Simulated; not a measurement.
**Single-point calculation, with input and output: MgO2**

MgO2 (R-3m, 3 atoms in the cell), computed with DFT LDA, scalar-relativistic, plane waves, PAW, no spin polarisation.

The structure derives from a Materials Project entry. Figures and captions count atoms from 1; the log counts them from 0 in places.

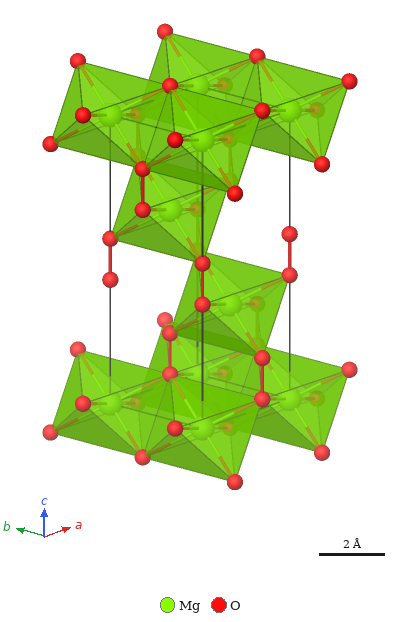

Figure 1. The input geometry (polyhedral view of the cell 3 times as large as that of the calculation, set on its symmetry axes, seen at an oblique angle; polyhedra are completed across the faces of the cell).

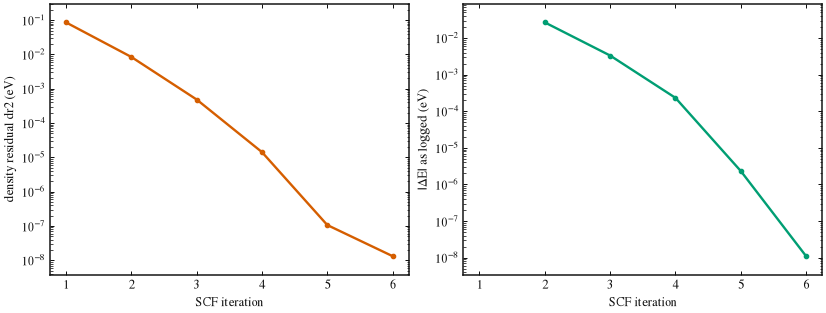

Figure 2. Convergence of the self-consistent field: density residual dr2 and size of the energy change against the SCF iteration. The residual falls at every step.

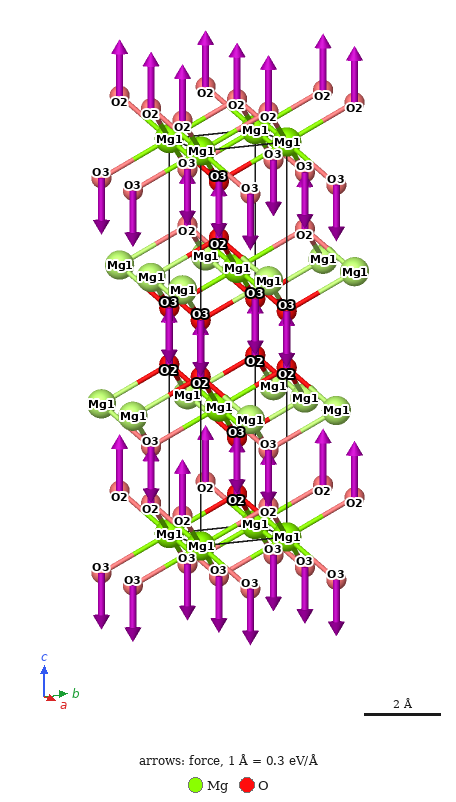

Figure 3. Forces on the atoms as pink arrows (ball-and-stick view of the cell 3 times as large as that of the calculation, set on its symmetry axes, seen slightly off an axis; neighbours outside the cell are drawn fainter; atoms are numbered from 1 in the order of the input). The largest act on O2, O3 (0.45 eV/Å). The geometry is not a stationary point of this energy.

The input that produced these results follows, with the program's output.

## Input file
```yaml
crystal:
  lattice:
    - [1.604761016, 0.9265092046, 3.4939788749]
    - [-1.604761016, 0.9265092046, 3.4939788749]
    - [0.0, -1.8530184092, 3.4939788749]
  atoms:
    - { symbol: Mg, position: [0.0, 0.0, 0.0] }
    - { symbol: O, position: [0.428786, 0.428786, 0.428786] }
    - { symbol: O, position: [0.571214, 0.571214, 0.571214] }
basis:
  ecutwfc: 420
kpoints:
  mp_grid: { grid: [12, 12, 12] }
hamiltonian:
  xc: lda
scf:
  occupations: { method: fermi_dirac, width: 0.02 }
output:
  forces: true
  stress: true
  eigenvalues: true
```

Command:
```bash
dft run input.yaml --threads 1 --pin off --max-ram 2560MiB --backend cpu --events-out ev --progress --plain --runs-dir out
```

## Output
```
Engine: dft, aarch64-unknown-linux-gnu
Pseudopotentials: kind: paw
Pseudopotential: Mg, paw, valence charge 10, recommended cutoff 420 eV (normal), Mg.paw
Pseudopotential: O, paw, valence charge 6, recommended cutoff 420 eV (normal), O.paw
Functional definition: SPW92
  exchange = slater_x
  correlation = pw_c
Crystal: 3 atoms, lattice volume = 31.170 Å³
Basis set: ecut = 420 eV, 617 PW (Γ)
Bands: 15, of which v1, the nominal top of the filled ones, is band 11 counted from 1 (10 counted from 0)
Symmetry: 12 space group operations
Space group: R-3m (ITA 166), of the structure as read, at distance tolerance 3.1e-5 Å
k-points: 189 of 1728
Non-local potential: Mg, projectors of the file, l = 0: 3, l = 1: 2, l = 2: 1
Non-local potential: O, projectors of the file, l = 0: 2, l = 1: 2, l = 2: 1
PAW form: soft (Blöchl's): semilocal exchange-correlation on the pseudo side does not see the compensation charge
PAW frozen core: Mg, regenerated for the run's functional, and the local potential with it (the file was generated under x = pbe(κ = 0.804, μ = 0.2195149727645171), c = pbe(β = 0.06672455060314922))
PAW frozen core: O, regenerated for the run's functional, and the local potential with it (the file was generated under x = pbe(κ = 0.804, μ = 0.2195149727645171), c = pbe(β = 0.06672455060314922))
PAW one-centre angular grid: Mg, 110 points (default); XC on 64 Gauss nodes
PAW one-centre angular grid: O, 110 points (default); XC on 64 Gauss nodes
Initial density: superposition of atomic densities (neutral atoms: chi_scale 0, normalization atom), corrected by the library's trained network
Initial wavefunctions: pseudopotential atomic-orbital guess
Functional: x = slater, c = lda
SCF iter   1: F=—  HF=-3012.130172 eV  |F-HF|=—  |Δ(HF+E_count)|=         —  Δρ=1.69e-2  dr2=8.63e-2  ethr=1.77e-3  ⟨swp⟩=6.1  Hψ=15067  notcnv=0
preconditioner: auto → none  [insulator: Δε(μ)=2.161 eV  Ē_g=15.861 eV  σ=0.020 eV  W_gap=1.00  n_scr=14 (ndim 8)  ℏωp=24.9 eV  f_vac=0.038  D(μ)=0.00/eV (n_scr^D=0)  ε∞_Penn≈3.5]
SCF iter   2: F=—  HF=-3012.103474 eV  |F-HF|=—  |Δ(HF+E_count)|=   2.67e-2  Δρ=7.66e-3  dr2=8.47e-3  ethr=3.92e-4  ⟨swp⟩=2.1  Hψ=6017  notcnv=0
SCF iter   3: F=—  HF=-3012.100155 eV  |F-HF|=—  |Δ(HF+E_count)|=   3.32e-3  Δρ=1.92e-3  dr2=4.86e-4  ethr=3.85e-5  ⟨swp⟩=2.5  Hψ=4813  notcnv=0
SCF iter   4: F=—  HF=-3012.099923 eV  |F-HF|=—  |Δ(HF+E_count)|=   2.32e-4  Δρ=3.63e-4  dr2=1.42e-5  ethr=2.21e-6  ⟨swp⟩=2.0  Hψ=3656  notcnv=0
SCF iter   5: F=—  HF=-3012.099921 eV  |F-HF|=—  |Δ(HF+E_count)|=   2.33e-6  Δρ=2.78e-5  dr2=1.06e-7  ethr=6.45e-8  ⟨swp⟩=2.7  Hψ=4080  notcnv=0
SCF iter   6: F=-3012.099921 eV  HF=-3012.099921 eV  |F-HF|=8.87e-9  |Δ(HF+E_count)|=   1.10e-8  Δρ=7.88e-6  dr2=1.31e-8  ethr=4.55e-10  ⟨swp⟩=5.0  Hψ=12006  notcnv=0
SCF 1 converged in 6 iterations: F = -3012.099921 eV  dr2 = 1.31e-8
  greatest PAW one-centre occupation: 1.000 electrons in one spin orbital (limit 2), on the Mg atom at site 0 (counted from 0), in its partial waves of l = 1
SCF converged after 6 iterations
Free energy (F): -3012.099921 eV
Harris-Foulkes:  -3012.099921 eV  (|F-HF|=8.87e-9)
Internal energy: -3012.099921 eV  (E = F + TS)
E sigma→0 (E₀):  -3012.099921 eV
Fermi energy:    7.149631 eV
--- Per-component energies (eV) ---
  E_band       = -359.529132
  E_kinetic    = 423.480456
  E_local      = -2142.629235  (includes V_loc(G=0)·N_el)
  E_nonlocal   = 196.007736
  E_hartree    = 743.845235
  E_xc         = -173.484333
  E_vxc        = -223.503085  (∫ρ·V_xc dr)
  E_paw        = -564.327375  (= ΣΔE_a)
  E_vpaw       = -100.579524  (= ΣTr[D̂ρ^β])
  E_aug_tail   = 0.004991  (compensation charges beyond the density's cutoff)
  E_ewald      = -1495.341718
  E_core_change = 0.344322  (= ΣΔE_core)
  E_smearing   = -0.000000  (= −TS)
  E_closure    = 0.000000  (closes the sum)
  Σ components = -3012.099921   (vs F -3012.099921, Δ=0.00e0)
--- Forces (eV/Å), atoms counted from 1 ---
  atom   1  Mg     0.00000000     0.00000000    -0.00000000
  atom   2  O      0.00000000     0.00000000     0.45015808
  atom   3  O      0.00000000    -0.00000000    -0.45015808
  max |Σ_I F_I| component: 6.36e-18 eV/Å
--- Stress (GPa, compression-positive) ---
       -8.580795       0.000000       0.000000
        0.000000      -8.580795       0.000000
        0.000000       0.000000     -13.228810
  P = ⅓ Tr σ = -10.1301 GPa (-101.301 kbar)
--- Band table (eV; the first three rows and the last of 189) ---
  k-point 0: bands = ["-66.6498", "-34.0951", "-34.0689", "-34.0689", "-15.0291", "-8.1906", "-1.7200", "2.7109", "2.7109", "5.2238", "5.2238", "10.3887", "10.7245", "17.8538", "19.6366"]
  k-point 1: bands = ["-66.6496", "-34.0948", "-34.0713", "-34.0694", "-14.9956", "-8.2123", "-1.6673", "2.5069", "2.6865", "5.1710", "5.1904", "10.5160", "10.8661", "17.8822", "19.7539"]
  k-point 2: bands = ["-66.6492", "-34.0940", "-34.0776", "-34.0707", "-14.9024", "-8.2713", "-1.5223", "1.9873", "2.6215", "5.0539", "5.1041", "10.5553", "11.5042", "17.9592", "18.5844"]
  k-point 188: bands = ["-66.6497", "-34.0992", "-34.0690", "-34.0690", "-14.5141", "-9.8869", "1.0673", "2.1884", "2.1884", "6.0331", "6.0331", "8.2197", "10.7517", "15.1629", "19.9044"]
```

## Key numbers

| quantity | value |
| --- | --- |
| outcome | converged |
| space group (tolerance 0.01 Å) | R-3m (166) |
| electrons treated | 22 |
| free energy | −3012.0999 eV |
| Fermi energy | 7.150 eV |
| gap on the k-point mesh | 2.19 eV |
| pressure | −10.13 GPa |
| largest force (length of the vector) | 0.450 eV/Å |
| hardware | 1 thread of Arm Neoverse V1, 24 GiB of memory available, shared host |
| wall time | 4.6 s |
| peak memory | 0.33 GiB |

The cell is under a tension of 10.1 GPa at this level, so it is not at its volume of zero pressure.
